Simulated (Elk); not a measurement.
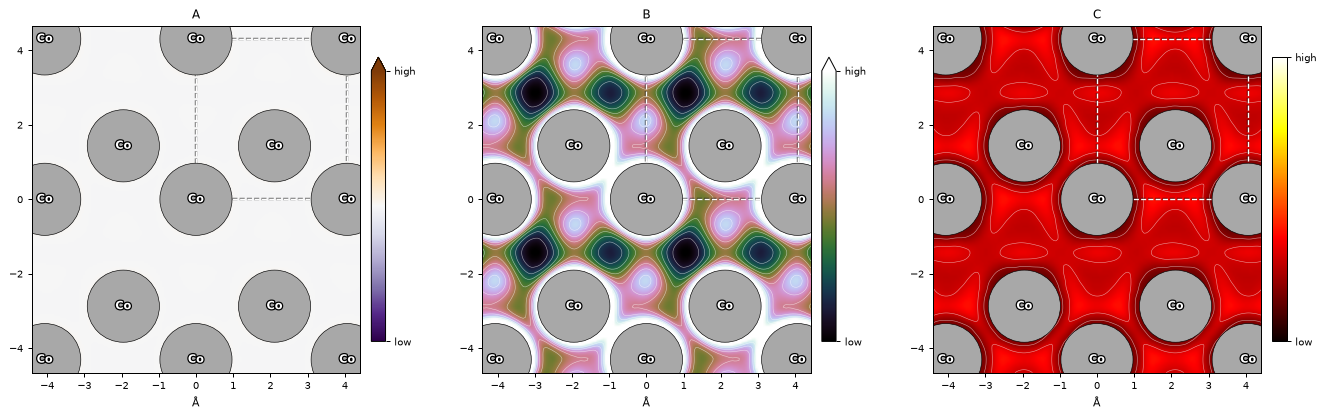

Co: 3 fields on the (110) plane of the conventional cell, with unlabelled colour scales. Grey discs cover the atomic cores.

Space group P-3m1; a structure from a database of computed crystals, not necessarily the ambient phase; the SCF solution may not be the lowest one; spin-polarised.

Computed with Elk, Kohn-Sham DFT of a periodic cell, PBE, APW+lo converged.

```
CELL_PARAMETERS angstrom
2.48736 0.00000 0.00000
-1.24368 2.15412 0.00000
0.00000 0.00000 4.06329
ATOMIC_POSITIONS crystal
Co 0.33333 0.66667 0.74014
Co 0.66667 0.33333 0.25986
```

> Match the panels to the quantities (electron density, electron localisation function and spin density).

Panel A: spin density (confined to the magnetic sites and close to zero elsewhere). Panel B: electron density. Panel C: electron localisation function. From the grid: Co–Co (2.42 Å): the density is about 0.38 e/Å³ at the midpoint; the ELF is about 0.30 at the midpoint (no shared electron pair shows on this line). Co–Co (2.55 Å): the density is about 0.3 e/Å³ at the midpoint; the ELF is about 0.25 at the midpoint (no localised pair shows between them).

The PBE single point behind this (2 atoms in its input) took 7.2 min of wall time on 4 threads of Arm Neoverse N1. Launch command: `OMP_NUM_THREADS=4 elk`. The host was shared with other jobs.
